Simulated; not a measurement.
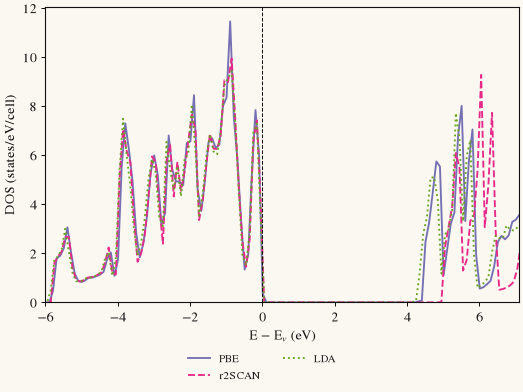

Total densities of states of MgScAlO4, space group R3m, 7 atoms in the cell, by three methods on the same cell. Each is counted from its own valence-band top.

Question: What changes from one method to the other?

Answer: PBE gives a gap of 4.23 eV, r2SCAN gives a gap of 4.91 eV and LDA gives a gap of 4.11 eV.

Settings. PBE: DFT PBE, scalar-relativistic, plane waves, PAW, no spin polarisation, 12×12×12 k mesh, 420 eV cutoff, Gaussian smearing of 0.02 eV. r2SCAN: DFT r2SCAN, scalar-relativistic, plane waves, PAW, no spin polarisation, 12×12×12 k mesh, 500 eV cutoff, Gaussian smearing of 0.02 eV. LDA: DFT LDA, scalar-relativistic, plane waves, PAW, no spin polarisation, 12×12×12 k mesh, 420 eV cutoff, Gaussian smearing of 0.02 eV.

Time and hardware: 3 timed runs behind this (inputs of 7 atoms) took 2.4 to 4.3 min of wall time each, on 2 threads of Arm Neoverse V1. The hosts were shared, and the program was a development build.
